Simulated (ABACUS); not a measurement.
Run report: C, geometry relaxation (part 1 of 2)

- system: C (4 atoms in the cell)
- method: Kohn-Sham DFT of a periodic cell, PBE, PseudoDojo NC SR 0.5 PBE standard, no spin polarisation (ABACUS 3.10.1)

The structure derives from an entry of the Crystallography Open Database.

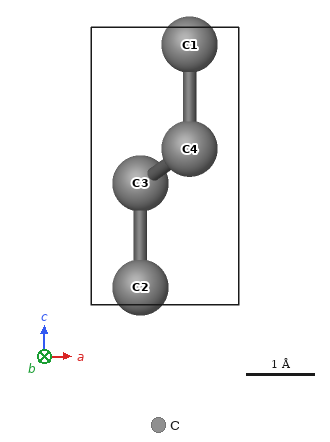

Fig. 1: The input geometry (ball-and-stick view of the cell of the calculation, along the b axis; atoms are numbered from 1 in the order of the input). Near neighbours in the crystal (not all of them lie inside the picture): C has 4 C at 1.54 Å.

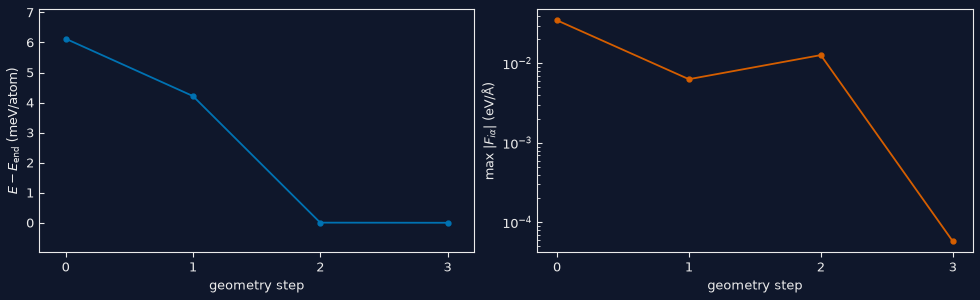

Fig. 2: Progress of the relaxation, step by step (steps are counted from 0).

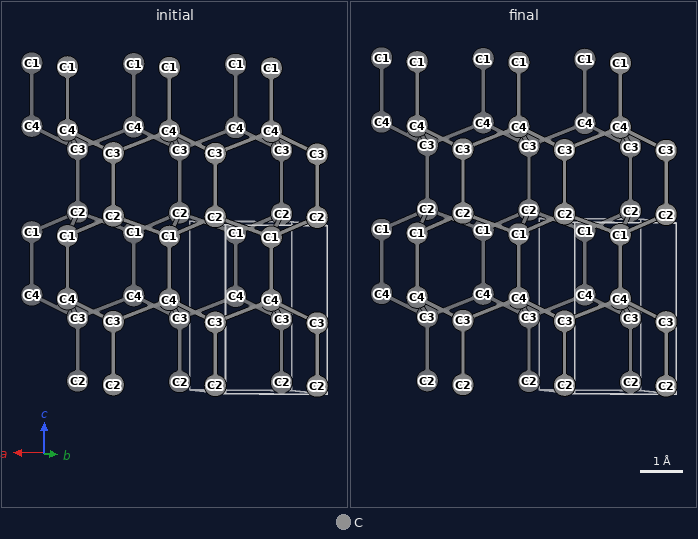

Fig. 3: Before (left) and after (right) the relaxation, at one scale (ball-and-stick view of the cell of the calculation, repeated 3 × 2 × 2, seen at an oblique angle). No atom moves by more than 0.005 Å relative to the cell. The drawn cell changes as follows: a = b 2.522 → 2.514 Å (−0.3 %), c 4.119 → 4.183 Å (+1.6 %); the volume changes by +0.9 %. Distances before and after: C1–C4 1.544 → 1.567 Å. The space group stays P6_3/mmc (No. 194). Over 3 geometry steps the energy falls by 6.1 meV per atom. Largest force component: 0.035 eV/Å at the start, under 0.0001 eV/Å at the end. Pressure: 4.11 GPa at the start and −0.18 GPa at the end. (Atoms are counted from 1 in the order of the input.)

The input and output of the run follow.

Input file
```python
"""Relaxation by an ASE optimiser with ABACUS as a small file-based calculator."""
import re
import subprocess
import spglib
from ase import Atoms
import numpy as np
from ase.calculators.calculator import Calculator, all_changes
from ase.filters import FrechetCellFilter
from ase.io import read
from ase.optimize import BFGS
from ase.stress import full_3x3_to_voigt_6_stress
from ase.units import Bohr, GPa

atoms = read("C.cif")
cell, frac, numbers = spglib.standardize_cell((atoms.cell[:], atoms.get_scaled_positions(), atoms.numbers), to_primitive=True, symprec=1e-4)
atoms = Atoms(numbers=numbers, cell=cell, scaled_positions=frac, pbc=True)  # the primitive cell
atoms = atoms[(-atoms.numbers).argsort(kind="stable")]  # ABACUS lists atoms element by element
pseudo = {'C': 'C.upf'}
orbital = {'C': 'C_confined-atom_6au_3s3p2d1f.orb'}
magmoms = None
kmesh = [11, 11, 6]
params = {
    'suffix': 'C',
    'calculation': 'scf',
    'basis_type': 'lcao',
    'pseudo_dir': './',
    'orbital_dir': './',
    'symmetry': 1,
    'dft_functional': 'pbe',
    'ecutwfc': 100,
    'pseudo_rcut': 10,
    'nspin': 1,
    'nbands': 12,
    'ks_solver': 'genelpa',
    'smearing_method': 'fd',
    'smearing_sigma': 0.00367493,
    'scf_thr': 1e-07,
    'scf_nmax': 100,
    'mixing_type': 'broyden',
    'mixing_beta': 0.7,
    'cal_force': 1,
    'cal_stress': 1,
    'out_mul': 1,
}


def write_input(atoms):
    symbols = atoms.get_chemical_symbols()
    elements = list(dict.fromkeys(symbols))
    lines = ["ATOMIC_SPECIES"] + [f"{e} {atoms.get_masses()[symbols.index(e)]:.4f} {pseudo[e]}" for e in elements]
    if orbital:
        lines += ["", "NUMERICAL_ORBITAL"] + [orbital[e] for e in elements]
    lines += ["", "LATTICE_CONSTANT", f"{1 / Bohr:.10f}", "", "LATTICE_VECTORS"]
    lines += [" ".join(f"{x:.10f}" for x in v) for v in atoms.cell]
    lines += ["", "ATOMIC_POSITIONS", "Direct"]
    for e in elements:
        lines += ["", e, "0.0", str(symbols.count(e))]
        for i, p in enumerate(atoms.get_scaled_positions(wrap=False)):
            if symbols[i] == e:
                mag = "" if magmoms is None else " mag " + " ".join(str(x) for x in (magmoms[i] if isinstance(magmoms[i], list) else [magmoms[i]]))
                lines.append(" ".join(f"{x:.10f}" for x in p) + " 1 1 1" + mag)
    open("STRU", "w").write("\n".join(lines) + "\n")
    open("KPT", "w").write("K_POINTS\n0\nGamma\n%d %d %d 0 0 0\n" % tuple(kmesh))
    open("INPUT", "w").write("INPUT_PARAMETERS\n" + "".join(f"{k:<20s}{v}\n" for k, v in params.items()))


class Abacus(Calculator):
    implemented_properties = ["energy", "free_energy", "forces", "stress"]

    def calculate(self, atoms=None, properties=("energy",), system_changes=all_changes):
        super().calculate(atoms, properties, system_changes)
        write_input(self.atoms)
        subprocess.run(['mpirun', '-np', '4', 'abacus'], check=True)
        log = open("OUT.C/running_scf.log").read()
        if "charge density convergence is achieved" not in log:
            raise RuntimeError("SCF not converged")
        rows = lambda title, n: np.array([l.split()[-3:] for l in log.split(title)[-1].split("\n")[2:2 + n]], float)
        energy = float(re.findall(r"FINAL_ETOT_IS (\S+)", log)[-1])
        stress = -rows("TOTAL-STRESS", 3) / 10 * GPa  # ABACUS prints kbar, compression positive
        self.results = dict(energy=energy, free_energy=energy, forces=rows("TOTAL-FORCE", len(self.atoms)), stress=full_3x3_to_voigt_6_stress(stress))


atoms.calc = Abacus()
opt = BFGS(FrechetCellFilter(atoms), logfile="opt.log", trajectory="relax.traj")
print("optimiser converged:", opt.run(fmax=0.01, steps=60))
```

File C.cif
```
data_C
_cell_length_a 2.52210000
_cell_length_b 2.52210000
_cell_length_c 4.11860000
_cell_angle_alpha 90.00000000
_cell_angle_beta 90.00000000
_cell_angle_gamma 120.00000000
_space_group_name_H-M_alt 'P6_3/mmc'
_space_group_name_Hall '-P 6c 2c'
_space_group_IT_number 194
loop_
_space_group_symop_operation_xyz
'x,y,z'
'-x,-y,-z'
'x-y,x,z+1/2'
'-x+y,-x,-z+1/2'
'-y,x-y,z'
'y,-x+y,-z'
'-x,-y,z+1/2'
'x,y,-z+1/2'
'-x+y,-x,z'
'x-y,x,-z'
'y,-x+y,z+1/2'
'-y,x-y,-z+1/2'
'-y,-x,-z+1/2'
'y,x,z+1/2'
'-x,-x+y,-z'
'x,x-y,z'
'-x+y,y,-z+1/2'
'x-y,-y,z+1/2'
'y,x,-z'
'-y,-x,z'
'x,x-y,-z+1/2'
'-x,-x+y,z+1/2'
'x-y,-y,-z'
'-x+y,y,z'
loop_
_atom_site_label
_atom_site_type_symbol
_atom_site_symmetry_multiplicity
_atom_site_Wyckoff_symbol
_atom_site_fract_x
_atom_site_fract_y
_atom_site_fract_z
_atom_site_occupancy
C1 C 4 f 0.6666666667 0.3333333333 0.9375000000 1
```

File INPUT
```
INPUT_PARAMETERS
suffix              C
calculation         scf
basis_type          lcao
pseudo_dir          ./
orbital_dir         ./
symmetry            1
dft_functional      pbe
ecutwfc             100
pseudo_rcut         10
nspin               1
nbands              12
ks_solver           genelpa
smearing_method     fd
smearing_sigma      0.00367493
scf_thr             1e-07
scf_nmax            100
mixing_type         broyden
mixing_beta         0.7
cal_force           1
cal_stress          1
out_mul             1
```

File STRU
```
ATOMIC_SPECIES
C 12.0110 C.upf

NUMERICAL_ORBITAL
C_confined-atom_6au_3s3p2d1f.orb

LATTICE_CONSTANT
1.8897261258

LATTICE_VECTORS
2.5139291741 0.0000000000 -0.0000000000
-1.2569645871 2.1771265281 0.0000000000
-0.0000000000 -0.0000000000 4.1828832782

ATOMIC_POSITIONS
Direct

C
0.0
4
0.6666666667 0.3333333333 0.9372826061 1 1 1
0.3333333333 0.6666666667 0.0627173939 1 1 1
0.3333333333 0.6666666667 0.4372826061 1 1 1
0.6666666667 0.3333333333 0.5627173939 1 1 1
```

File KPT
```
K_POINTS
0
Gamma
11 11 6 0 0 0
```

Run as:
```bash
OMP_NUM_THREADS=1 python run_abacus.py > log
```

Output
```
ABACUS v3.10.1

               Atomic-orbital Based Ab-initio Computation at UStc

 ------------------------------------------------------------------------------------

 READING GENERAL INFORMATION
                           global_out_dir = OUT.C/
                           global_in_card = INPUT
                               pseudo_dir = ./
                              orbital_dir = ./
                                    DSIZE = 4
                                    GSIZE = 1

 READING UNITCELL INFORMATION
                                    ntype = 1
                  lattice constant (Bohr) = 1.88973
              lattice constant (Angstrom) = 1

 READING ATOM TYPE 1
                               atom label = C
                      L=0, number of zeta = 3
                      L=1, number of zeta = 3
                      L=2, number of zeta = 2
                      L=3, number of zeta = 1
             number of atom for this type = 4

                        TOTAL ATOM NUMBER = 4
DIRECT COORDINATES
    atom                   x                   y                   z     mag                  vx                  vy                  vz
taud_C1            0.6666666667        0.3333333333        0.9372826061  0.0000        0.0000000000        0.0000000000        0.0000000000
taud_C2            0.3333333333        0.6666666667        0.0627173939  0.0000        0.0000000000        0.0000000000        0.0000000000
taud_C3            0.3333333333        0.6666666667        0.4372826061  0.0000        0.0000000000        0.0000000000        0.0000000000
taud_C4            0.6666666667        0.3333333333        0.5627173939  0.0000        0.0000000000        0.0000000000        0.0000000000

                          Volume (Bohr^3) = 154.493
                             Volume (A^3) = 22.8935

 Lattice vectors: (Cartesian coordinate: in unit of a_0)
             +2.51393                  +0                  -0
             -1.25696            +2.17713                  +0
                   -0                  -0            +4.18288
 Reciprocal vectors: (Cartesian coordinate: in unit of 2 pi/a_0)
            +0.397784           +0.229661                  +0
                   -0           +0.459321                  -0
                   +0                  -0            +0.23907
 The esolver type has been set to : ksdft_lcao

                PAO radial cut off (Bohr) = 10

 Read in pseudopotential file is C.upf
                     pseudopotential type = NC
          exchange-correlation functional = PBE
                 nonlocal core correction = 1
                        valence electrons = 4
                                     lmax = 1
                           number of zeta = 2
                     number of projectors = 4
                           L of projector = 0
                           L of projector = 0
                           L of projector = 1
                           L of projector = 1
     initial pseudo atomic orbital number = 16

 SETUP THE ELECTRONS NUMBER
             electron number of element C = 4
       total electron number of element C = 16
            AUTOSET number of electrons:  = 16
                           occupied bands = 8
                                   NLOCAL = 116
                                   NBANDS = 12
                                   NBANDS = 12
                                   NLOCAL = 116

 SETUP THE PLANE WAVE BASIS
 energy cutoff for charge/potential (unit:Ry) = 400
            fft grid for charge/potential = [ 32, 32, 54 ]
                        fft grid division = [ 4, 4, 2 ]
        big fft grid for charge/potential = [ 8, 8, 27 ]
                                     nbxx = 448
                                     nrxx = 14336

 SETUP PLANE WAVES FOR CHARGE/POTENTIAL
                    number of plane waves = 20871
                         number of sticks = 625

 PARALLEL PW FOR CHARGE/POTENTIAL
     PROC   COLUMNS(POT)             PW
        1            156           5218
        2            156           5218
        3            156           5218
        4            157           5217
 --------------- sum -------------------
        4            625          20871
                            number of |g| = 990
                                  max |g| = 36.1758
                                  min |g| = 0.210976

----------- Double Check Mixing Parameters Begin ------------
mixing_type: broyden
mixing_beta: 0.7
mixing_gg0: 1
mixing_gg0_min: 0.1
mixing_ndim: 8
----------- Double Check Mixing Parameters End ------------

 LATTICE VECTORS: (CARTESIAN COORDINATE: IN UNIT OF A0)
             +2.51393                  +0                  -0
             -1.25696            +2.17713                  +0
                   -0                  -0            +4.18288
                       right hand lattice = 1
                                   NORM_A = 2.51393
                                   NORM_B = 2.51393
                                   NORM_C = 4.18288
                           ALPHA (DEGREE) = 90
                           BETA  (DEGREE) = 90
                           GAMMA (DEGREE) = 120

 The lattice vectors have been changed (STRU_SIMPLE.cif)

(for optimal symmetric configuration:)
                             BRAVAIS TYPE = 4
                     BRAVAIS LATTICE NAME = 04. Hexagonal cell
                                    ibrav = 4
                                    IBRAV = 4
                                  BRAVAIS = HEXAGONAL CELL
                       LATTICE CONSTANT A = 2.51393
                                C/A RATIO = 1.66388
Original cell was already a primitive cell.
                        ROTATION MATRICES = 24
              PURE POINT GROUP OPERATIONS = 12
                   SPACE GROUP OPERATIONS = 24
                                       C2 = 3
                                       C3 = 2
                                       C4 = 0
                                       C6 = 0
                                       S1 = 3
                                       S3 = 0
                                       S4 = 0
                                       S6 = 2
                              POINT GROUP = D_3d
                                       C2 = 7
                                       C3 = 2
                                       C4 = 0
                                       C6 = 2
                                       S1 = 7
                                       S3 = 2
                                       S4 = 0
                                       S6 = 2
               POINT GROUP IN SPACE GROUP = D_6h

 SETUP K-POINTS
                                    nspin = 1
                   Input type of k points = Monkhorst-Pack(Gamma)
                                   nkstot = 726
                       right hand lattice = 1
(for reciprocal lattice: )
                             BRAVAIS TYPE = 4
                     BRAVAIS LATTICE NAME = 04. Hexagonal cell
                                    ibrav = 4
                       right hand lattice = 1
(for k-lattice: )
                             BRAVAIS TYPE = 4
                     BRAVAIS LATTICE NAME = 04. Hexagonal cell
                                    ibrav = 4
                       right hand lattice = 1
                        ROTATION MATRICES = 24
                               nkstot_ibz = 64
K-POINTS REDUCTION ACCORDING TO SYMMETRY
     IBZ    DIRECT_X    DIRECT_Y    DIRECT_Z  WEIGHT  ibz2bz
       1  0.00000000  0.00000000  0.00000000  0.0014       0
       2 -0.09090909  0.09090909  0.00000000  0.0083       1
       3 -0.18181818  0.18181818  0.00000000  0.0083       2
       4 -0.27272727  0.27272727  0.00000000  0.0083       3
       5 -0.36363636  0.36363636  0.00000000  0.0083       4
       6 -0.45454545  0.45454545  0.00000000  0.0083       5
       7 -0.09090909  0.18181818  0.00000000  0.0083      12
       8 -0.18181818  0.27272727  0.00000000  0.0165      13
       9 -0.27272727  0.36363636  0.00000000  0.0165      14
      10 -0.36363636  0.45454545  0.00000000  0.0165      15
      11  0.45454545  0.45454545  0.00000000  0.0083      16
      12 -0.18181818  0.36363636  0.00000000  0.0083      24
      13 -0.27272727  0.45454545  0.00000000  0.0165      25
      14  0.45454545  0.36363636  0.00000000  0.0165      26
      15  0.45454545  0.27272727  0.00000000  0.0083      36
      16  0.36363636  0.36363636  0.00000000  0.0083      37
      17  0.00000000  0.00000000  0.16666667  0.0028     121
      18 -0.09090909  0.09090909  0.16666667  0.0165     122
      19 -0.18181818  0.18181818  0.16666667  0.0165     123
      20 -0.27272727  0.27272727  0.16666667  0.0165     124
      21 -0.36363636  0.36363636  0.16666667  0.0165     125
      22 -0.45454545  0.45454545  0.16666667  0.0165     126
      23 -0.09090909  0.18181818  0.16666667  0.0165     133
      24 -0.18181818  0.27272727  0.16666667  0.0331     134
      25 -0.27272727  0.36363636  0.16666667  0.0331     135
      26 -0.36363636  0.45454545  0.16666667  0.0331     136
      27  0.45454545  0.45454545  0.16666667  0.0165     137
      28 -0.18181818  0.36363636  0.16666667  0.0165     145
      29 -0.27272727  0.45454545  0.16666667  0.0331     146
      30  0.45454545  0.36363636  0.16666667  0.0331     147
[... 34 further k points ...]

                               nkstot now = 64
[... K-POINTS DIRECT COORDINATES: 64 rows ...]

           k-point number in this process = 64
       minimum distributed K point number = 64
[... stars of the k points ...]

[... K-POINTS CARTESIAN COORDINATES: 64 rows ...]

[... K-POINTS DIRECT COORDINATES: 64 rows ...]

 SETUP PLANE WAVES FOR WAVE FUNCTIONS
     energy cutoff for wavefunc (unit:Ry) = 100
              fft grid for wave functions = [ 32, 32, 54 ]
                    number of plane waves = 3767
                         number of sticks = 199
```
